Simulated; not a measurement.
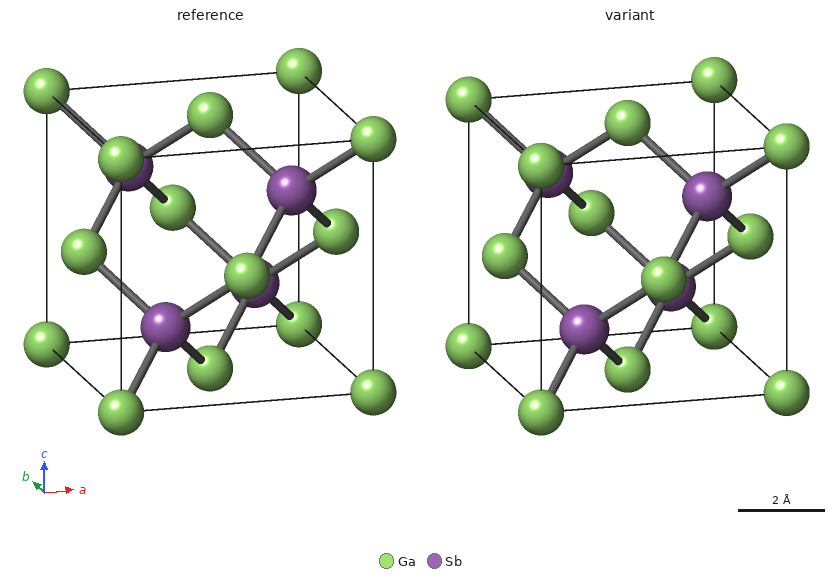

Left: a symmetric starting cell of GaSb. Right: the same structure after one change, at the same scale. A ball-and-stick model of the conventional cell (4 times the calculation's cell), seen slightly off an axis. Lengths and directions refer to the drawn axes.

Level of theory: DFT PBE, scalar-relativistic, plane waves, PAW. Set-up: plane-wave cutoff 420 eV; k-point mesh 12 × 12 × 12; occupations gaussian; smearing width 0.1 eV; no spin polarisation.

> Which change leads from the left to the right?

All lengths are scaled by −2.6 % (volume −7.7 %), the atoms keeping their fractional coordinates. No relaxation follows. The starting cell wasn't computed here and needn't be at equilibrium, so the pressure needn't be due to the change alone.

> What does the change do?

The pressure is 7.7 GPa (not all of it need come from the change, since the unchanged cell can be under pressure at this level too). All forces vanish by symmetry. Near-neighbour distances before and after: Ga–Sb 2.649 → 2.579 Å. The space group stays F-43m (No. 216).

Run time: the PBE single point behind this (2 atoms in its input) took 7.4 s of wall time on one thread (processor not recorded). The program was a development build.
